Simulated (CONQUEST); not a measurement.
# Energy of MgO2 along an even scaling of the cell

System: MgO2 (12 atoms in the cell).
Method: Kohn-Sham DFT of a periodic cell, LDA, PseudoDojo NC LDA, no spin polarisation (CONQUEST 1.3).

The 7 runs differ only in the geometry, by an even scaling of the cell at fixed fractional positions. The structure derives from a Materials Project entry.

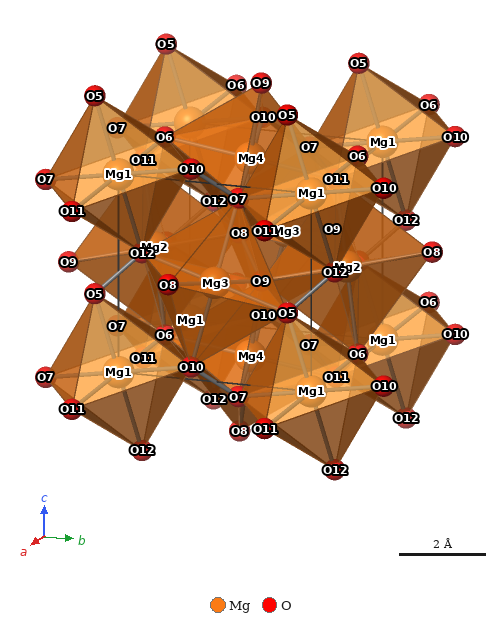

Figure 1. The structure of run 4 (polyhedral view of the cell of the calculation, seen slightly off an axis; polyhedra are completed across the faces of the cell; atoms are numbered from 1 in the order of the input).

## Input of run 4
```
IO.Title MgO2
IO.Coordinates coords.dat
IO.FractionalAtomicCoords T
IO.Iprint 2
IO.Iprint_init 1
General.NumberOfSpecies 2
General.PseudopotentialType hamann
AtomMove.TypeOfRun static
AtomMove.FullStress T
Grid.PointsAlongX 60
Grid.PointsAlongY 60
Grid.PointsAlongZ 60
DM.SolutionMethod diagon
Diag.MPMesh T
Diag.GammaCentred T
Diag.MPMeshX 5
Diag.MPMeshY 5
Diag.MPMeshZ 5
Diag.kT 0.00183747
minE.SCTolerance 1e-6
SC.MaxIters 100
IO.AtomChargeOutput T
%block ChemicalSpeciesLabel
1 24.310 Mg
2 16.000 O
%endblock
```

Command:
```bash
Conquest
```

Lattice vectors (Å) and fractional positions of run 4:
```
   4.828612    0.000000    0.000000
   0.000000    4.828612    0.000000
   0.000000    0.000000    4.828612
Mg  0.000000  0.000000  0.000000
Mg  0.500000  0.000000  0.500000
Mg  0.000000  0.500000  0.500000
Mg  0.500000  0.500000  0.000000
O   0.089424  0.910576  0.410576
O   0.589424  0.089424  0.089424
O   0.910576  0.589424  0.910576
O   0.410576  0.410576  0.589424
O   0.589424  0.589424  0.410576
O   0.089424  0.410576  0.089424
O   0.410576  0.910576  0.910576
O   0.910576  0.089424  0.589424
```

Run 3 has the same physical settings and fractional positions; its lattice vectors (Å) are:
```
   4.796205    0.000000    0.000000
   0.000000    4.796205    0.000000
   0.000000    0.000000    4.796205
```

## Results, with one run withheld

```csv
run,volume per atom (Å³),"free energy per atom, from the lowest run given (meV)",pressure (GPa),gap on the mesh (eV)
1,8.819,10.57,8.65,4.05
2,9.007,2.90,4.75,3.92
3,9.194,?,?,?
4,9.382,0.00,−1.98,3.68
5,9.569,3.97,−4.99,3.56
6,9.757,11.22,−7.39,3.45
7,9.945,21.26,−9.68,3.35
```

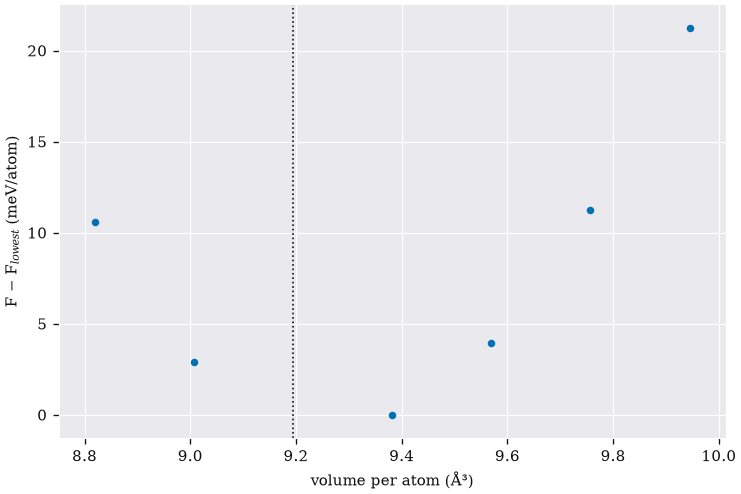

Figure 2. Free energy per atom of the runs given; the dotted line marks run 3.

Fit the runs given and predict run 3.

A cubic polynomial in V^(−2/3) (the Birch–Murnaghan form), fitted to the 6 runs given, misses them by at most 0.03 meV per atom. With x = V^(−2/3) − 0.22453 Å⁻², it reads F = 0.23063 − 879.51 x + 1.9962e+05 x² − 34715 x³ (meV per atom). At run 3 it gives −0.49 meV per atom, and the run itself gives −0.48. The slope of the fit gives a pressure −dF/dV of 1.19 GPa there, and the run prints 1.14 GPa. The fit has its minimum at 9.262 Å³ per atom, where V d²F/dV² gives 158 GPa. Cell shape and fractional positions are held, so this is the stiffness under even scaling; the relaxed bulk modulus wasn't computed. The gap on the mesh goes, without turning, from 4.05 eV in run 1 to 3.35 eV in run 7; run 3 has 3.79 eV. These are gaps of this functional on this mesh, which can miss the band edges; they aren't the measured gap.

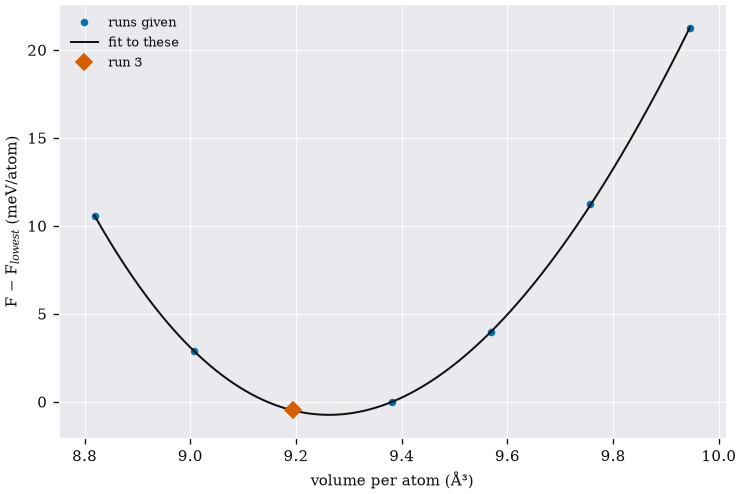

Figure 3. The fit and the withheld run.

## Some lines of the output (run 3)
```
[...]
      Using Fermi-Dirac smearing
          DFT Total Energy                 :      -369.066720815757094 Ha
          DFT Total Energy                 :      -369.191152156992189 Ha
          DFT Total Energy                 :      -369.195426703839303 Ha
          DFT Total Energy                 :      -369.196032821951917 Ha
          DFT Total Energy                 :      -369.196061623589117 Ha
          DFT Total Energy                 :      -369.196061676812405 Ha
          DFT Total Energy                 :      -369.196061699965185 Ha
      |* DFT total energy        =      -369.196061699965185 Ha
    force: Average pressure:      1.14001423 GPa
```

Notes: With a small basis of atomic orbitals these values can differ much from converged plane-wave results.

Run times: 7 timed runs behind this (LDA equation of state) took 91 s to 1.9 min of wall time each (median 99 s), on one thread of AMD EPYC 9R45 (Zen 5). The hosts were shared, so the times are rough.
